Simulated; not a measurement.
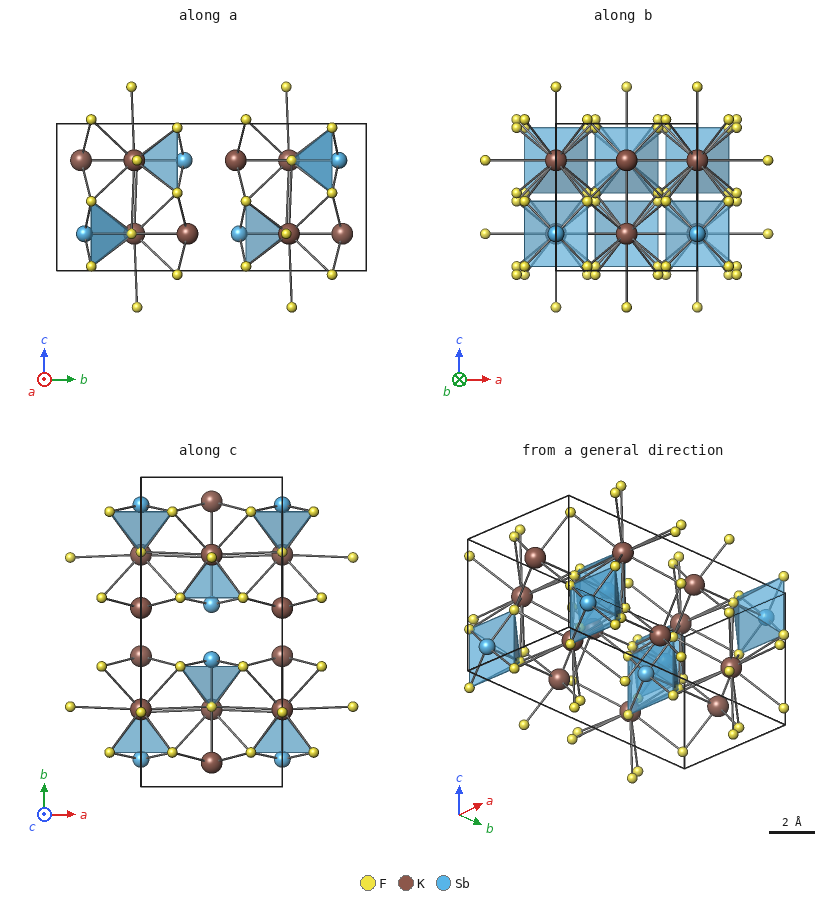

An orthographic polyhedral view of the structure, along the a axis, along the b axis, along the c axis and from a general direction. The conventional unit cell is drawn as a box. A few atoms beyond the faces are included.

The cell is given by a = 6.295 Å, b = 13.781 Å, c = 6.544 Å, α = 90.00°, β = 90.00°, γ = 90.00°.

The composition is K$_{2}$SbF$_{5}$.

What lattice type does the structure have?

Answer. Base-centred orthorhombic.

What lies around Sb?

Answer. Five F in a distorted square pyramidal arrangement at about 2.0 to 2.1 Å.

What is the topology of the bonding, in broad terms?

Answer. The contacts within bonding distance build K2SbF5 layers parallel to (010).

How do the coordination polyhedra connect to each other, and what are they?

Answer. The polyhedra are SbF5 square pyramids; they share no atoms with one another.

The structure is a structure as deposited in the Crystallography Open Database, scaled to 102.5 % of the listed volume; no relaxation was done. It was the input of a calculation with the program.

At this level of theory the cell isn't at rest (forces up to 1.4 eV/Å), so its distances can differ from those at equilibrium, the more so the softer the solid.

The run behind this (16 atoms in its input) took 1.7 min of wall time on one thread (processor not recorded). The program was a development build.
